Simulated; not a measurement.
System: CdI2-type Mo2C, space group P-3m1 (No. 164), 3 atoms in the cell.

Space group P-3m1 (No. 164). a = 3.056 Å, b = 3.056 Å, c = 4.639 Å, α = 90.00°, β = 90.00°, γ = 120.00°
| atom | site | symmetry | x | y | z |
| --- | --- | --- | --- | --- | --- |
| Mo | 2d | 3m. | 0.6667 | 0.3333 | 0.7502 |
| C | 1b | -3m. | 0.0000 | 0.0000 | 0.5000 |

PBEsol, all-electron LAPW, inner shells corrected to Dirac's equation, no spin polarisation, no spin-orbit coupling, 10×10×6 k mesh, Fermi-Dirac smearing of 0.05 eV.

What will the band structure look like? The path is Γ–M–K–Γ–A–L–H–A.

A metal: 3 bands cross the Fermi level along this path. Bands cross the Fermi level on Γ–M, K–Γ and Γ–A, and not on M–K, A–L, L–H and H–A. At L the nearest levels lie 0.38 eV below and 0.70 eV above the Fermi level.

The cell is at −6 GPa in this functional. The cell comes from a database of computed structures, and whether it is the stable form of this composition wasn't checked. Bands are joined in order of energy, so crossings between the computed points show as kinks or gaps.

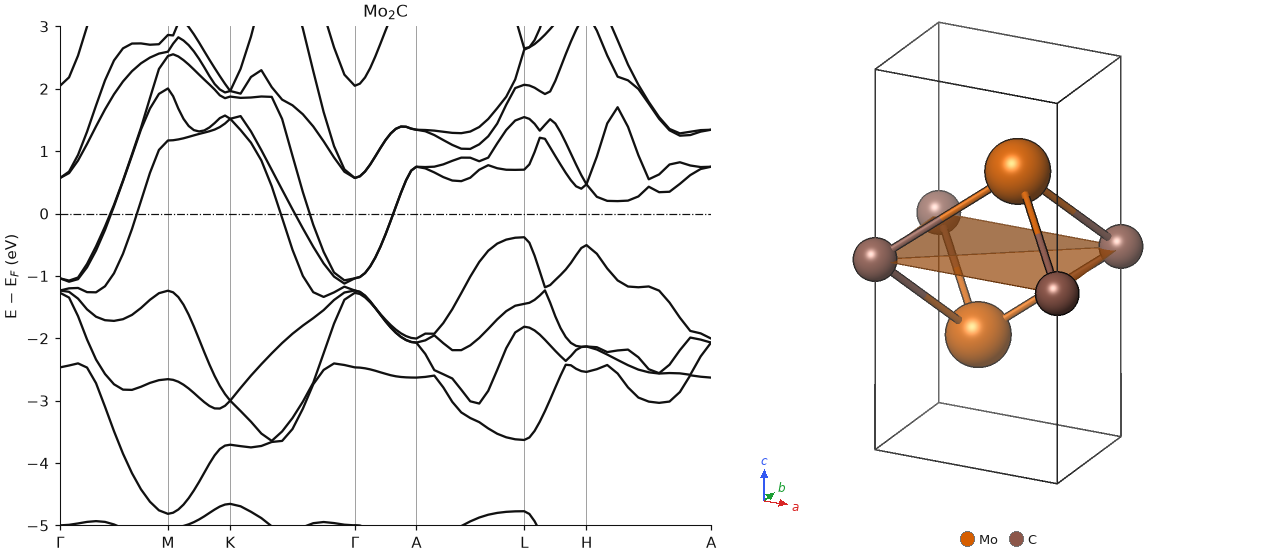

Band structure, beside the structure. Energies are counted from the Fermi level. The path runs straight from each named point to the next.

Run time: the PBEsol band structure behind this (3 atoms in its input) needed 56 s (wall time) on 2 threads of AMD EPYC 7571, with a peak memory of 0.5 GiB. Command: `dft run input.yaml --threads 2 --pin off --max-ram 8192MiB --backend cpu --events-out ev --progress --plain --runs-dir out`. The host was shared with other jobs. The program was a development build.
